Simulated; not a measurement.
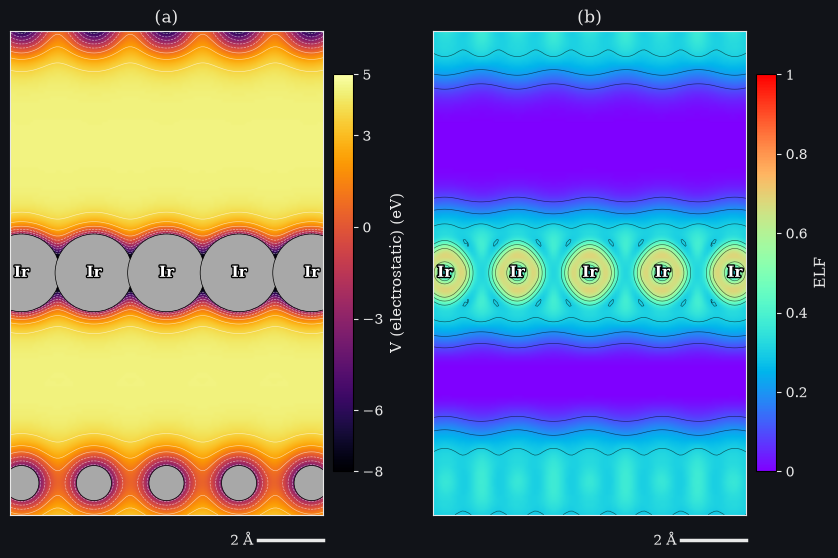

The picture shows: Ir. (a) electrostatic potential (local pseudopotential plus Hartree) felt by an electron; (b) electron localisation function on the (101) plane of the conventional cell. Grey discs cover the atomic cores in the potential map.

Space group Pmma; a cell that goes back to a database of computed crystals (as listed there, or changed since), not necessarily the ambient phase; computed without spin polarisation.

Theory: DFT PBEsol, scalar-relativistic, plane waves, PAW.

The calculation's input:

```
crystal:
  lattice:
    - [12.23845525, 0.0, 0.0]
    - [0.0, 2.23343126, 0.0]
    - [0.0, 0.0, 7.1930008]
  atoms:
    - { symbol: Ir, position: [0.25, 0.0, 0.1639884] }
    - { symbol: Ir, position: [0.75, 0.0, 0.8360116] }
basis:
  ecutwfc: 420
kpoints:
  mp_grid: { grid: [4, 18, 6] }
hamiltonian:
  xc: pbesol
scf:
  occupations: { method: gaussian, width: 0.1 }
  lower_state_search: "off"
output:
  forces: true
  stress: true
  eigenvalues: true
  write_density: true
  write_potential: true
  elf: true
  volumetric_format: npy
```

Run with:

```sh
dft run input.yaml --threads 1 --pin off --max-ram 2560MiB --backend cpu --events-out ev --progress --plain --runs-dir out
```

Below, planes, directions and counts refer to the conventional cell (a = 12.24 Å, b = 2.23 Å, c = 7.19 Å, α = 90.00°, β = 90.00°, γ = 90.00°).

Question: What does the map show?

Answer:
- The plane passes through Ir nuclei.
- Ir–Ir (2.23 Å): the ELF is about 0.30 at the midpoint.
- The features right at Ir lie inside the PAW spheres, where the map follows smoothed inner orbitals and isn't to be read closely.
- Outside the cores the potential energy rises away from the atoms and is highest about 3.7 Å from the nearest atoms; its zero is arbitrary.

Question: Does the calculation make it a metal, or give it a gap?

Answer: It is metallic or semimetallic at this level of theory: no gap opens.

Cost: the PBEsol single point behind this (2 atoms in its input) took 75 s on one thread of Intel Xeon at 2.5 GHz (Skylake/Cascade Lake), with a peak memory of 0.64 GiB. The host was shared, and the program was a development build.
